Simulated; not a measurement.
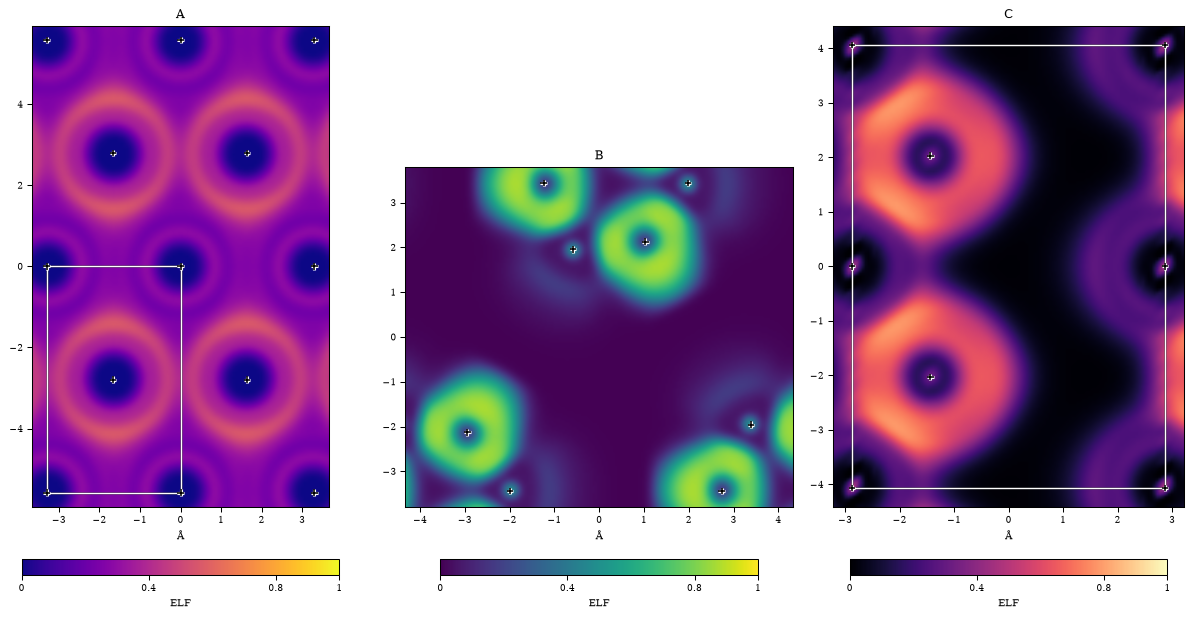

The ELF of 3 systems, each on a plane through atoms (crosses mark nuclei in the plane).

Computed with DFT PBE, scalar-relativistic, plane waves, PAW.

System 1: SiO$_{2}$, the (001) plane of the conventional cell. Space group R32; a structure from a database of computed crystals, not necessarily the ambient phase; not relaxed (largest force 0.4 eV/Å); computed pressure about 4 GPa in this cell.

System 2: GaAs, the (110) plane of the conventional cell. Space group F-43m; a structure from a database of computed crystals, not necessarily the ambient phase.

```
Ga As
1.0
     5.74592    0.00000    0.00000
     0.00000    0.00000   -5.74592
     0.00000    5.74592    0.00000
Ga As
4 4
Direct
  0.50000 0.50000 0.00000
  0.00000 0.50000 0.50000
  0.00000 0.00000 0.00000
  0.50000 0.00000 0.50000
  0.25000 0.75000 0.25000
  0.75000 0.75000 0.75000
  0.75000 0.25000 0.25000
  0.25000 0.25000 0.75000
```

System 3: InSb, the (001) plane of the calculation cell. Space group Imm2; a structure from a database of computed crystals, not necessarily the ambient phase.

Which map belongs to which system?

Answer. Panel A is system 3, InSb: the plane holds In and Sb. In–Sb (3.25 Å): the ELF is about 0.40 at the midpoint; no shared electron pair shows on this line. Panel B is system 1, SiO$_{2}$: the plane holds Si and O. Si–O (1.62 Å): the ELF peaks at about 0.85 between the atoms; a polar covalent bond. Panel C is system 2, GaAs: the plane holds Ga and As. Ga–As (2.49 Å): the ELF peaks at about 0.80 between the atoms (localised, covalent bonding).

Wall times: PBE cell relaxation (2 atoms), 6.8 s; PBE single point (2 runs, 8 to 9 atoms), 5.7 s to 3.1 min each. They ran on 2 threads of Arm Neoverse V1 or Intel Xeon Platinum 8488C (Sapphire Rapids). Launch command: `dft run input.yaml --threads 2 --pin off --max-ram 5120MiB --backend cpu --events-out ev --progress --plain --runs-dir out`. The times give a sense of scale, and aren't a controlled comparison. The hosts were shared, and the program was a development build.
